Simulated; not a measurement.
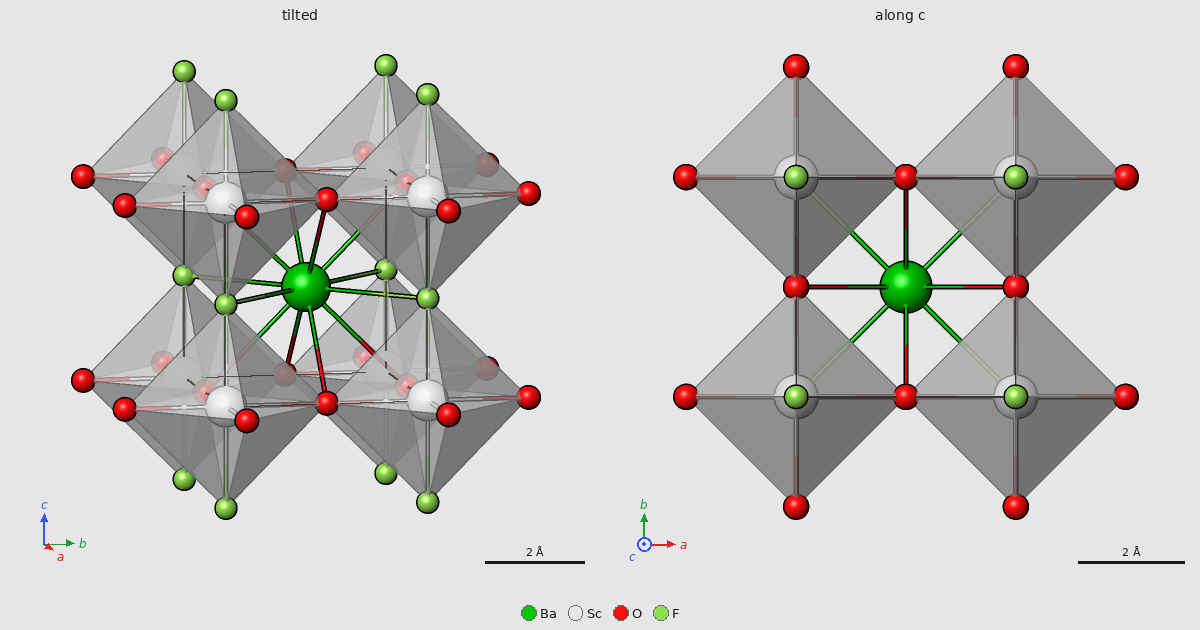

A polyhedral rendering, viewed slightly off an axis and along the c axis. The wireframe shows the conventional unit cell. A few atoms beyond the faces are included.

BaScO2F, space group P4/mmm (No. 123), a = 4.164 Å, b = 4.164 Å, c = 4.161 Å, α = 90.00°, β = 90.00°, γ = 90.00°. The model was built from a structure listed in the Materials Project. Earlier steps of the study, as a rule a relaxation of our own, may have changed the cell and positions, so they can lie some per cent off the listed ones. A calculation with the program used it as input.

This one geometry was computed with an electronic-structure code (DFT, plane waves, PAW) at six levels of theory: LC-wPBE, PBE with spin-orbit coupling, HSE06, dielectric-dependent PBE0 (fraction 1/eps_inf of PBE), PBE0 and r2SCAN. It was relaxed beforehand with r2SCAN.

**Which level gives the highest pressure at this volume, and what does that say about its equilibrium volume?**

Highest: PBE with spin-orbit coupling (2.7 GPa), which points to the largest equilibrium volume. Lowest, with the smallest volume: LC-wPBE (-0.8 GPa), HSE06 (-0.3 GPa), dielectric-dependent PBE0 (fraction 1/eps_inf of PBE) (-0.3 GPa) and PBE0 (-0.4 GPa). Levels within 0.5 GPa of each other can't be told apart.

**How does the band gap change with the level of theory?**

PBE with spin-orbit coupling: a gap of 3.13 eV, indirect; r2SCAN: a gap of 3.62 eV, indirect; HSE06: a gap of 4.84 eV, indirect; dielectric-dependent PBE0 (fraction 1/eps_inf of PBE): a gap of 5.49 eV, indirect; PBE0: a gap of 5.59 eV, indirect; LC-wPBE: a gap of 10.38 eV, indirect.

**Collect the results in a table.**

| level | cutoff (eV) | k-mesh of the run's cell | gap (eV) | pressure (GPa) |
| --- | --- | --- | --- | --- |
| LC-wPBE | 420 | 4×4×4 | 10.38 | -0.8 |
| PBE with spin-orbit coupling | 420 | 6×6×6 | 3.13 | 2.7 |
| HSE06 | 420 | 4×4×4 | 4.84 | -0.3 |
| dielectric-dependent PBE0 (fraction 1/eps_inf of PBE) | 420 | 4×4×4 | 5.49 | -0.3 |
| PBE0 | 420 | 4×4×4 | 5.59 | -0.4 |
| r2SCAN | 500 | 6×6×6 | 3.62 | 0.0 |

Gaps are taken on the k-mesh, the band path or extra points of each run.

Timing: 6 timed runs behind this (inputs of 5 atoms) took 3.8 to 54 s of wall time each (median 31 s), on 4 threads of Arm Neoverse V1. Of these: r2SCAN single point, 3.8 s; LC-wPBE single point, 25 s; PBE0 single point, 38 s; HSE06 single point, 39 s. Launch command: `dft run input.yaml --threads 4 --pin off --max-ram 5529MiB --backend cpu --events-out ev --progress --plain --runs-dir out`. Each time covers all that its run computed. The hosts were shared with other jobs. The program was a development build.
